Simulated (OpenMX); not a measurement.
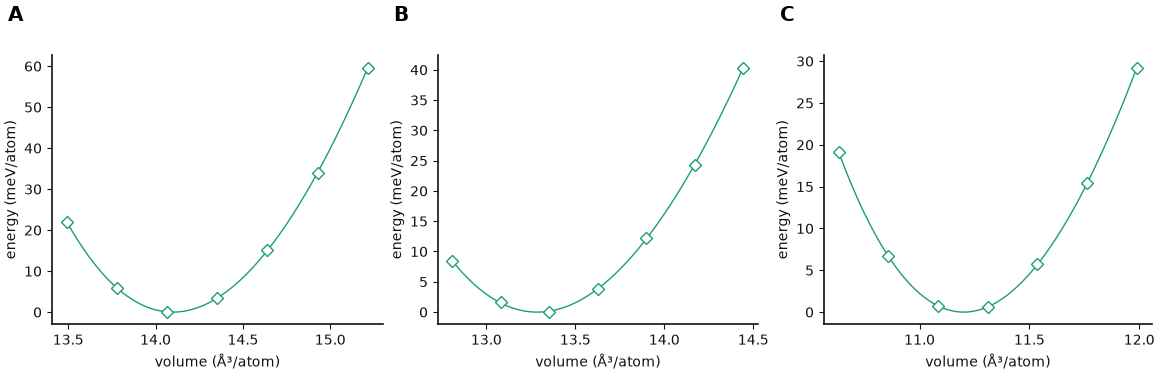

Each panel shows the energy against volume for one of these solids: BAs, F-43m (No. 216); GaN, P6_3mc (No. 186); MoP, P-6m2 (No. 187).

Calculation (OpenMX 3.8.5): DFT in numerical atomic orbitals with pseudopotentials, no spin polarisation; energies at scaled volumes of the given cell, shape and fractions fixed, counted from the fit's minimum, third-order Birch-Murnaghan fit. Level: LDA.

Question: Which panel belongs to which solid?

Answer: A is MoP (energy from 0.03 meV/atom to 59.64 meV/atom, V0 14.1 Å³/atom, B0 249 GPa); B is BAs (energy from 0.02 meV/atom to 40.36 meV/atom, V0 13.29 Å³/atom, B0 148 GPa); C is GaN (energy from 0.56 meV/atom to 29.20 meV/atom, V0 11.2 Å³/atom, B0 192 GPa).

For BAs, limits of the calculation: few d functions beyond semicore.

For GaN, limits of the calculation: few d functions beyond semicore; the atomic fractions, and in a volume scan the shape, are frozen while scaling, which makes layered, chain and framework solids too stiff.

For MoP, limits of the calculation: the atomic fractions, and in a volume scan the shape, are frozen while scaling, which makes layered, chain and framework solids too stiff.

Timing: 21 of the runs behind this (LDA single point; inputs of 2 to 4 atoms) took 1.8 to 5 min of wall time each (median 2.9 min), on one thread of various AMD EPYC, Arm Neoverse and Intel Xeon processors. Launch command of the longest: `openmx GaN.dat -nt 1 > GaN.std`. The hosts were shared with other jobs, which can slow a run.
